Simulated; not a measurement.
# LiHF$_{2}$: 7 runs along one coordinate

System: LiHF$_{2}$ (4 atoms in the cell).
Method: Kohn-Sham DFT of a periodic cell, PBE, all-electron LAPW, scalar-relativistic, no spin polarisation.

The 7 runs differ only in the geometry, by an even scaling of the cell at fixed fractional positions. The structure derives from a Materials Project entry.

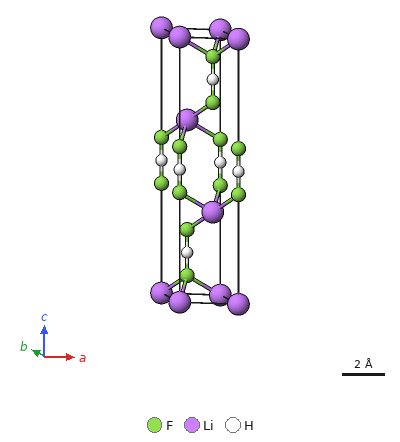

Figure 1. The structure of run 4 (ball-and-stick view of the cell 3 times as large as that of the calculation, set on its symmetry axes, seen slightly off an axis). An atom can appear more than once, as a periodic image.

## Input of run 4
```yaml
crystal:
  lattice:
    - [1.4669835874, 0.8469633691, 4.3666887241]
    - [-1.4669835874, 0.8469633691, 4.3666887241]
    - [0.0, -1.6939267382, 4.3666887241]
  atoms:
    - { symbol: F, position: [0.58669812, 0.58669812, 0.58669812] }
    - { symbol: F, position: [0.41330188, 0.41330188, 0.41330188] }
    - { symbol: Li, position: [0.0, 0.0, 0.0] }
    - { symbol: H, position: [0.5, 0.5, 0.5] }
kpoints:
  mp_grid: { grid: [11, 11, 11] }
scf:
  occupations: { method: fermi_dirac, width: 0.05 }
hamiltonian:
  xc: pbe
  pseudopotentials: { kind: all_electron, lapw: { basis_error: 0.001 } }
output:
  forces: true
  stress: true
  eigenvalues: true
```

Command:
```bash
dft run input.yaml --threads 2 --pin off --max-ram 6144MiB --backend cpu --events-out ev --progress --plain --runs-dir out
```

Lattice vectors (Å) and fractional positions of run 4:
```
   1.466984    0.846963    4.366689
  -1.466984    0.846963    4.366689
   0.000000   -1.693927    4.366689
F   0.586698  0.586698  0.586698
F   0.413302  0.413302  0.413302
Li  0.000000  0.000000  0.000000
H   0.500000  0.500000  0.500000
```

Run 5 differs from it as follows:
```diff
-    - [1.4669835874, 0.8469633691, 4.3666887241]
-    - [-1.4669835874, 0.8469633691, 4.3666887241]
-    - [0.0, -1.6939267382, 4.3666887241]
+    - [1.4766989936, 0.8525725615, 4.3956080353]
+    - [-1.4766989936, 0.8525725615, 4.3956080353]
+    - [0.0, -1.705145123, 4.3956080353]
```

## Results, with one run withheld

| run | volume per atom (Å³) | free energy per atom, from the lowest run given (meV) | pressure (GPa) | gap on the mesh (eV) |
| --- | --- | --- | --- | --- |
| 1 | 7.650 | 29.85 | 10.74 | 8.82 |
| 2 | 7.813 | 20.08 | 8.51 | 8.70 |
| 3 | 7.976 | 12.48 | 6.48 | 8.57 |
| 4 | 8.138 | 6.84 | 4.64 | 8.45 |
| 5 | 8.301 | ? | ? | ? |
| 6 | 8.464 | 0.76 | 1.45 | 8.23 |
| 7 | 8.627 | 0.00 | 0.06 | 8.12 |

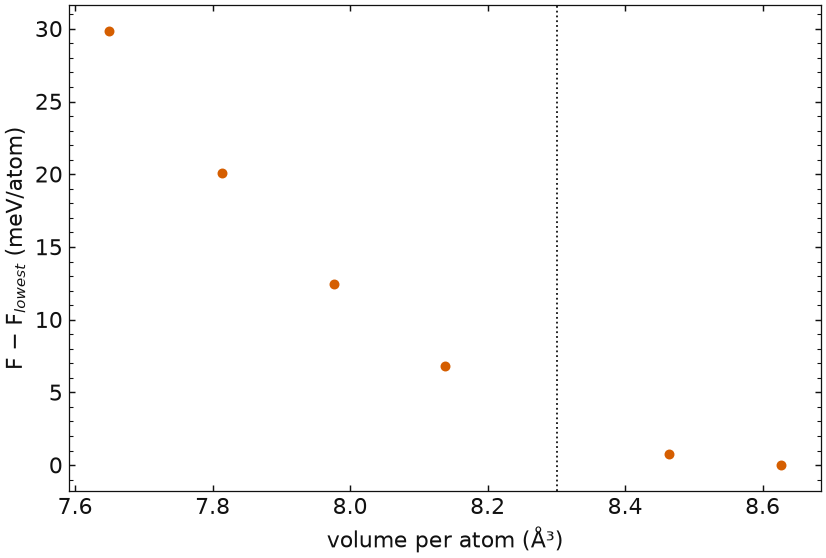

Figure 2. Free energy per atom of the runs given; the dotted line marks run 5.

Fit the runs given and predict run 5.

A cubic polynomial in V^(−2/3) (the Birch–Murnaghan form), fitted to the 6 runs given, misses them by at most 0.01 meV per atom. With x = V^(−2/3) − 0.24795 Å⁻², it reads F = 8.0243 + 1551.8 x + 74815 x² − 22617 x³ (meV per atom). At run 5 it gives 2.99 meV per atom, and the run itself gives 2.99. The slope of the fit gives a pressure −dF/dV of 2.97 GPa there, and the run prints 2.97 GPa. The fit has no minimum inside this range. The gap on the mesh goes, without turning, from 8.82 eV in run 1 to 8.12 eV in run 7; run 5 has 8.34 eV. These are gaps of this functional on this mesh, which can miss the band edges; they aren't the measured gap.

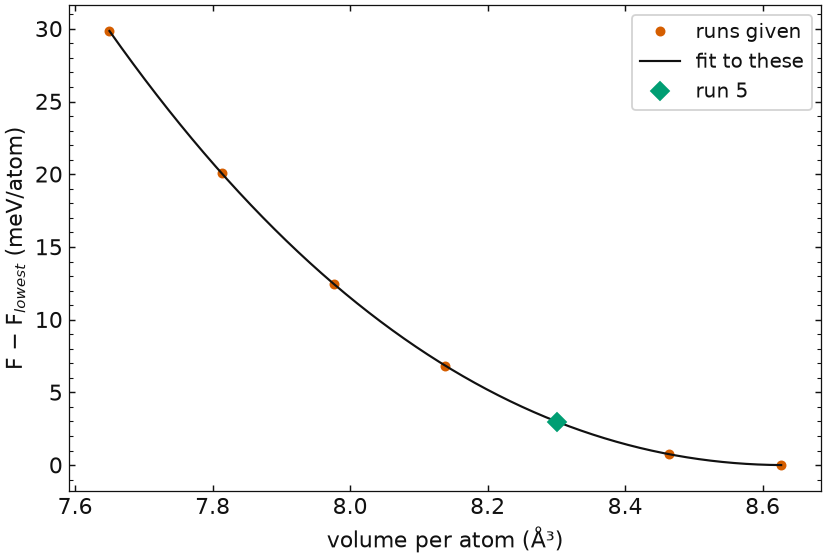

Figure 3. The fit and the withheld run.

## Output, shortened to warnings, some set-up lines, iterations and results (run 5)
```
Basis set: ecut = 643.3327446541531 eV, 1201 PW (Γ), FFT grids on a1−a3, a2−a3, a3, exchange–correlation at level 2
Symmetry: 12 space group operations
k-points: 146 of 1331
Initial density: superposition of atomic densities (chi_scale 0.1, normalization cell, long waves kept (reshape's long-wave potential 0.10 eV rms))
[...]
SCF iter   1: F=—  HF=-5662.947374 eV  |F-HF|=—  |Δ(HF+E_count)|=         —  Δρ=8.44e-2  dr2=2.47e0  ethr=1.13e-2  ⟨swp⟩=2.0  Hψ=15323  notcnv=0
SCF iter   2: F=—  HF=-5661.927823 eV  |F-HF|=—  |Δ(HF+E_count)|=    1.02e0  Δρ=2.27e-2  dr2=6.36e-2  ethr=2.88e-4  ⟨swp⟩=2.0  Hψ=12101  notcnv=0
SCF iter   3: F=—  HF=-5661.834706 eV  |F-HF|=—  |Δ(HF+E_count)|=   9.31e-2  Δρ=1.10e-2  dr2=3.93e-2  ethr=2.88e-4  ⟨swp⟩=3.0  Hψ=7362  notcnv=0
SCF iter   4: F=—  HF=-5661.841224 eV  |F-HF|=—  |Δ(HF+E_count)|=         —  Δρ=1.68e-3  dr2=1.02e-3  ethr=1.79e-4  ⟨swp⟩=2.0  Hψ=6571  notcnv=0
SCF iter   5: F=—  HF=-5661.841585 eV  |F-HF|=—  |Δ(HF+E_count)|=   3.61e-4  Δρ=3.23e-4  dr2=1.35e-5  ethr=4.62e-6  ⟨swp⟩=3.0  Hψ=7056  notcnv=0
SCF iter   6: F=—  HF=-5661.841632 eV  |F-HF|=—  |Δ(HF+E_count)|=   4.67e-5  Δρ=4.76e-5  dr2=8.91e-7  ethr=6.16e-8  ⟨swp⟩=3.0  Hψ=6684  notcnv=0
SCF iter   7: F=-5661.841631 eV  HF=-5661.841631 eV  |F-HF|=2.38e-9  |Δ(HF+E_count)|=   2.09e-7  Δρ=4.20e-6  dr2=6.10e-9  ethr=4.05e-9  ⟨swp⟩=2.5  Hψ=6074  notcnv=0
SCF 1 converged in 7 iterations: F = -5661.841631 eV  dr2 = 6.10e-9
SCF converged after 7 iterations
Free energy (F): -5661.841631 eV
Harris-Foulkes:  -5661.841631 eV  (|F-HF|=2.38e-9)
Internal energy: -5661.841631 eV  (E = F + TS)
E sigma→0 (E₀):  -5661.841631 eV
Fermi energy:    3.298392 eV
--- Per-component energies (eV) ---
  E_band       = -2808.142256
  E_kinetic    = 5656.753194
  E_xc         = -629.151724
  E_electrostatic = -10689.443102  (all electrons and nuclei)
  E_smearing   = -0.000000  (= −TS)
  E_closure    = 0.000000  (closes the sum)
  E_atoms      = -5643.636972  (free atoms, spherical and without spin; not in F)
  Σ components = -5661.841631   (vs F -5661.841631, Δ=0.00e0)
  Basis errors (estimates in eV, not in F): energy 4.4e-4 per atom: plane waves 4.1e-4 (2.4e-4 summed), levels above the bands 1.1e-116, relativity 5.7e-9, radial functions 3.2e-5, core shells 0.0e0; eigenvalues (radial functions only) 2.9e-4; not estimated: angular momenta, meshes, grids; target …
--- Forces (eV/Å), atoms counted from 1 ---
  atom   1  F     -0.00000000     0.00000000    -0.07766912
  atom   2  F     -0.00000000    -0.00000000     0.07766912
  atom   3  Li     0.00000000     0.00000000    -0.00000000
  atom   4  H      0.00000000    -0.00000000     0.00000000
  max |Σ_I F_I| component: 1.39e-17 eV/Å
--- Stress (GPa, compression-positive) ---
        3.313517       0.000000       0.000000
        0.000000       3.313517      -0.000000
        0.000000      -0.000000       2.274155
  P = ⅓ Tr σ = 2.9671 GPa (29.671 kbar)
```

Time and hardware: 7 timed runs behind this (PBE single point; inputs of 4 atoms) needed 24 to 26 s of wall time each (median 25 s), on 2 threads of AMD EPYC 7R43 (Zen 3). The hosts were shared with other jobs. The program was a development build.
